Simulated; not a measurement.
# What a change does: single-point calculation on TaN

System: TaN (Fm-3m, 2 atoms in the cell).
Method of the first run: DFT r2SCAN, scalar-relativistic, plane waves, PAW, no spin polarisation.

The structure derives from an entry of the Crystallography Open Database. Text and figures count atoms from 1; the logs count them from 0 in places.

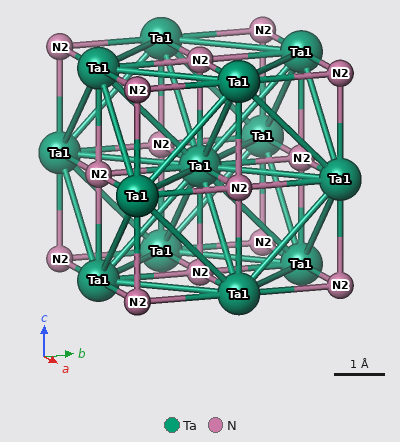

Fig. 1: The structure as given in the input (ball-and-stick view of the cell 4 times as large as that of the calculation, set on its symmetry axes, seen slightly off an axis; atoms are numbered from 1 in the order of the input). An atom can appear more than once, as a periodic image. Near neighbours in the periodic cell (some may lie outside the picture): Ta has 6 N at 2.18 Å and 12 Ta at 3.08 Å; N has 6 Ta at 2.18 Å.

### Input file, the first run
```yaml
crystal:
  lattice:
    - [0.0, 2.179, 2.179]
    - [2.179, 0.0, 2.179]
    - [2.179, 2.179, 0.0]
  atoms:
    - { symbol: Ta, position: [0.5, 0.5, 0.5] }
    - { symbol: "N", position: [0.0, 0.0, 0.0] }
basis:
  ecutwfc: 500
kpoints:
  mp_grid: { grid: [20, 20, 20] }
hamiltonian:
  xc: r2scan
scf:
  occupations: { method: gaussian, width: 0.15 }
output:
  forces: true
  stress: true
  eigenvalues: true
```

Command:
```bash
dft run input.yaml --threads 1 --pin off --max-ram 2560MiB --backend cpu --events-out ev --progress --plain --runs-dir out
```

Hardware: 1 thread of Intel Xeon @ 2.70GHz, 189 GiB of memory available, shared host.

### Output, shortened to warnings, some set-up lines, iterations and results (the first run)
```
Basis set: ecut = 500 eV, 531 PW (Γ), exchange–correlation on 96×96×96 points (64 copies of the dense FFT grid, shifted against one another)
Symmetry: 48 space group operations
k-points: 256 of 8000
Initial density: superposition of atomic densities (neutral atoms: chi_scale 0, normalization atom), corrected by the library's trained network
[...]
SCF iter   1: F=—  HF=-10330.968140 eV  |F-HF|=—  |Δ(HF+E_count)|=         —  Δρ=7.27e-3  dr2=3.38e-3  dr2_τ=1.45e-1  ethr=1.77e-3  ⟨swp⟩=5.5  Hψ=41565  notcnv=0  defer=49
SCF iter   2: F=—  HF=-10331.044150 eV  |F-HF|=—  |Δ(HF+E_count)|=   7.60e-2  Δρ=6.23e-3  dr2=5.17e-3  dr2_τ=3.16e-4  ethr=1.88e-5  ⟨swp⟩=2.0  Hψ=9922  notcnv=0  defer=613
SCF iter   3: F=—  HF=-10331.044397 eV  |F-HF|=—  |Δ(HF+E_count)|=   2.47e-4  Δρ=3.72e-3  dr2=8.99e-4  dr2_τ=1.95e-4  ethr=1.88e-5  ⟨swp⟩=2.1  Hψ=4787  notcnv=0  defer=613
SCF iter   4: F=—  HF=-10331.045004 eV  |F-HF|=—  |Δ(HF+E_count)|=   6.07e-4  Δρ=1.73e-3  dr2=5.18e-4  dr2_τ=4.90e-5  ethr=4.99e-6  ⟨swp⟩=2.2  Hψ=5324  notcnv=0  defer=613
SCF iter   5: F=—  HF=-10331.044938 eV  |F-HF|=—  |Δ(HF+E_count)|=   6.60e-5  Δρ=1.01e-3  dr2=2.36e-4  dr2_τ=7.77e-6  ethr=2.88e-6  ⟨swp⟩=1.0  Hψ=3718  notcnv=0  defer=613
SCF iter   6: F=—  HF=-10331.044894 eV  |F-HF|=—  |Δ(HF+E_count)|=   4.34e-5  Δρ=3.17e-4  dr2=2.39e-5  dr2_τ=6.16e-7  ethr=1.31e-6  ⟨swp⟩=1.6  Hψ=4251  notcnv=0  defer=613
SCF iter   7: F=—  HF=-10331.044892 eV  |F-HF|=—  |Δ(HF+E_count)|=   2.37e-6  Δρ=7.33e-5  dr2=1.20e-6  dr2_τ=3.97e-8  ethr=1.33e-7  ⟨swp⟩=2.0  Hψ=4549  notcnv=0  defer=613
SCF iter   8: F=-10331.044892 eV  HF=-10331.044892 eV  |F-HF|=2.84e-8  |Δ(HF+E_count)|=   7.93e-8  Δρ=1.56e-5  dr2=5.34e-8  dr2_τ=2.44e-9  ethr=5.56e-10  ⟨swp⟩=7.7  Hψ=21114  …
SCF 1 converged in 8 iterations: F = -10331.044892 eV  dr2 = 5.34e-8
SCF converged after 8 iterations
Free energy (F): -10331.044892 eV
Harris-Foulkes:  -10331.044892 eV  (|F-HF|=2.84e-8)
Internal energy: -10331.037270 eV  (E = F + TS)
E sigma→0 (E₀):  -10331.041081 eV
Entropy (-TS):   -0.007622 eV (-3.811 meV/atom)
Fermi energy:    22.409750 eV
--- Per-component energies (eV) ---
  E_band       = -49.510991
  E_kinetic    = 505.191473
  E_local      = -565.814007  (includes V_loc(G=0)·N_el)
  E_nonlocal   = 60.128105
  E_hartree    = 192.847157
  E_xc         = -266.449537
  E_vxc        = -309.629914  (∫ρ·V_xc dr)
  E_paw        = -8552.634147  (= ΣΔE_a)
  E_vpaw       = -141.080621  (= ΣTr[D̂ρ^β])
  E_aug_tail   = 0.000078  (compensation charges beyond the density's cutoff)
  E_vtau       = 15.997889  (kinetic-family band-sum trace: ∫τ·v_τ [+ j·A + Jᵃ·Aᵃ] dr)
  E_ewald      = -1703.520548
  E_core_change = -0.785845  (= ΣΔE_core)
  E_smearing   = -0.007622  (= −TS)
  E_closure    = 0.000000  (closes the sum)
  Σ components = -10331.044892   (vs F -10331.044892, Δ=0.00e0)
--- Forces (eV/Å), atoms counted from 1 ---
  atom   1  Ta     0.00000000    -0.00000000     0.00000000
  atom   2  N     -0.00000000    -0.00000000    -0.00000000
  max |Σ_I F_I| component: 3.35e-29 eV/Å
--- Stress (GPa, compression-positive) ---
        9.765151      -0.000000       0.000000
       -0.000000       9.765151       0.000000
        0.000000      -0.000000       9.765151
  P = ⅓ Tr σ = 9.7652 GPa (97.652 kbar)
```

For the second run the input was changed thus:
```diff
-  mp_grid: { grid: [20, 20, 20] }
+  mp_grid: { grid: [18, 18, 18] }
+  write_density: true
+  write_potential: true
+  elf: true
+  volumetric_format: npy
```

Predict how the results change.

The free energy of the second run is 0.5 meV per atom higher, which measures how much it depends on this numerical setting. The number of SCF iterations is the same. The irreducible k-points go from 256 to 195.

### Output, shortened to warnings, some set-up lines, iterations and results (the second run)
```
Basis set: ecut = 500 eV, 531 PW (Γ), exchange–correlation on 96×96×96 points (64 copies of the dense FFT grid, shifted against one another)
Symmetry: 48 space group operations
k-points: 195 of 5832
Initial density: superposition of atomic densities (neutral atoms: chi_scale 0, normalization atom), corrected by the library's trained network
[...]
SCF iter   1: F=—  HF=-10330.966855 eV  |F-HF|=—  |Δ(HF+E_count)|=         —  Δρ=7.31e-3  dr2=3.41e-3  dr2_τ=1.44e-1  ethr=1.77e-3  ⟨swp⟩=5.5  Hψ=31677  notcnv=0  defer=33
SCF iter   2: F=—  HF=-10331.043041 eV  |F-HF|=—  |Δ(HF+E_count)|=   7.62e-2  Δρ=6.25e-3  dr2=5.18e-3  dr2_τ=3.21e-4  ethr=1.89e-5  ⟨swp⟩=2.0  Hψ=7557  notcnv=0  defer=471
SCF iter   3: F=—  HF=-10331.043297 eV  |F-HF|=—  |Δ(HF+E_count)|=   2.56e-4  Δρ=3.74e-3  dr2=9.13e-4  dr2_τ=1.85e-4  ethr=1.89e-5  ⟨swp⟩=2.1  Hψ=3621  notcnv=0  defer=471
SCF iter   4: F=—  HF=-10331.043921 eV  |F-HF|=—  |Δ(HF+E_count)|=   6.23e-4  Δρ=1.69e-3  dr2=4.77e-4  dr2_τ=4.82e-5  ethr=5.07e-6  ⟨swp⟩=2.1  Hψ=4042  notcnv=0  defer=471
SCF iter   5: F=—  HF=-10331.043866 eV  |F-HF|=—  |Δ(HF+E_count)|=   5.51e-5  Δρ=1.01e-3  dr2=2.34e-4  dr2_τ=7.85e-6  ethr=2.65e-6  ⟨swp⟩=1.0  Hψ=2830  notcnv=0  defer=471
SCF iter   6: F=—  HF=-10331.043823 eV  |F-HF|=—  |Δ(HF+E_count)|=   4.23e-5  Δρ=3.55e-4  dr2=3.01e-5  dr2_τ=8.36e-7  ethr=1.30e-6  ⟨swp⟩=1.4  Hψ=3059  notcnv=0  defer=471
SCF iter   7: F=—  HF=-10331.043819 eV  |F-HF|=—  |Δ(HF+E_count)|=   4.20e-6  Δρ=8.03e-5  dr2=1.44e-6  dr2_τ=4.43e-8  ethr=1.67e-7  ⟨swp⟩=2.0  Hψ=3465  notcnv=0  defer=471
SCF iter   8: F=-10331.043819 eV  HF=-10331.043819 eV  |F-HF|=3.09e-8  |Δ(HF+E_count)|=   9.45e-8  Δρ=1.63e-5  dr2=5.78e-8  dr2_τ=2.60e-9  ethr=5.56e-10  ⟨swp⟩=11.5  Hψ=21735 …
SCF 1 converged in 8 iterations: F = -10331.043819 eV  dr2 = 5.78e-8
SCF converged after 8 iterations
Free energy (F): -10331.043819 eV
Harris-Foulkes:  -10331.043819 eV  (|F-HF|=3.09e-8)
Internal energy: -10331.034781 eV  (E = F + TS)
E sigma→0 (E₀):  -10331.039300 eV
Entropy (-TS):   -0.009038 eV (-4.519 meV/atom)
Fermi energy:    22.431792 eV
--- Per-component energies (eV) ---
  E_band       = -49.486178
  E_kinetic    = 505.207073
  E_local      = -565.848314  (includes V_loc(G=0)·N_el)
  E_nonlocal   = 60.131418
  E_hartree    = 192.869568
  E_xc         = -266.450627
  E_vxc        = -309.629748  (∫ρ·V_xc dr)
  E_paw        = -8552.637584  (= ΣΔE_a)
  E_vpaw       = -141.084908  (= ΣTr[D̂ρ^β])
  E_aug_tail   = 0.000078  (compensation charges beyond the density's cutoff)
  E_vtau       = 15.997264  (kinetic-family band-sum trace: ∫τ·v_τ [+ j·A + Jᵃ·Aᵃ] dr)
  E_ewald      = -1703.520548
  E_core_change = -0.785845  (= ΣΔE_core)
  E_smearing   = -0.009038  (= −TS)
  E_closure    = 0.000000  (closes the sum)
  Σ components = -10331.043819   (vs F -10331.043819, Δ=0.00e0)
--- Forces (eV/Å), atoms counted from 1 ---
  atom   1  Ta     0.00000000    -0.00000000    -0.00000000
  atom   2  N     -0.00000000    -0.00000000    -0.00000000
  max |Σ_I F_I| component: 2.30e-29 eV/Å
--- Stress (GPa, compression-positive) ---
        9.785909      -0.000000       0.000000
       -0.000000       9.785909       0.000000
        0.000000      -0.000000       9.785909
  P = ⅓ Tr σ = 9.7859 GPa (97.859 kbar)
```

### The two runs side by side

| quantity | the first run | the second run |
| --- | --- | --- |
| outcome | converged | converged |
| free energy per atom (eV) | −5165.5224 | −5165.5219 |
| energy per atom, smearing taken to zero (eV) | −5165.5205 | −5165.5197 |
| gap on the mesh (eV) | 0.00 | 0.00 |
| pressure (GPa) | 9.77 | 9.79 |
| largest force (eV/Å) | 0.000 | 0.000 |
| SCF iterations | 8 | 8 |
| irreducible k-points | 256 | 195 |
| plane waves at Γ | 531 | 531 |
| wall time (shared host) | 9 s | 13 s |

For both runs: Spin–orbit coupling is left out, which matters for Ta. The cell is under a pressure of 9.8 GPa at this level, so it is not at its volume of zero pressure.
